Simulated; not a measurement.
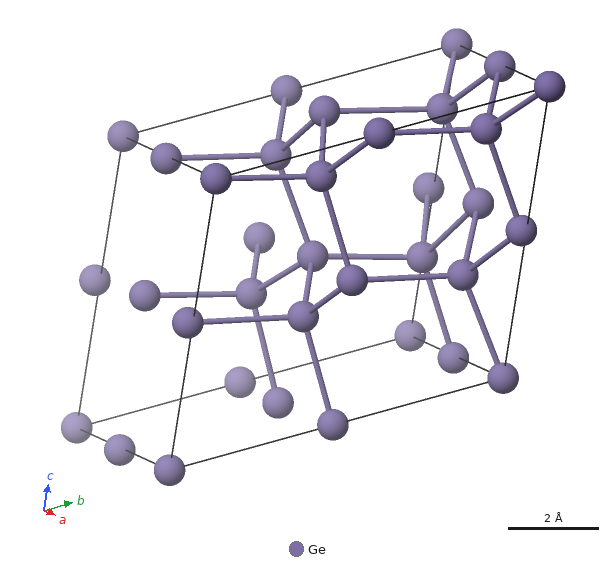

The figure gives a ball-and-stick picture of the atoms, viewed slightly off an axis. The frame is the unit cell; atoms at its boundary are shown with their periodic copies.

Summary of the structure:

The element is germanium. The atoms as placed leave only P1. It is a distorted form of a face-centred cubic structure, space group Fd-3m (No. 227) within 0.45 Å: diamond. The cell holds 16 atoms.

The structure was taken from a measured structure from the Crystallography Open Database. The cell is a frame of a molecular-dynamics run on it. It was run through an electronic-structure code as a DFT input.

At this level of theory the cell isn't at rest (force components up to 2.2 eV/Å), so its distances can differ from those at equilibrium, the more so the softer the solid.
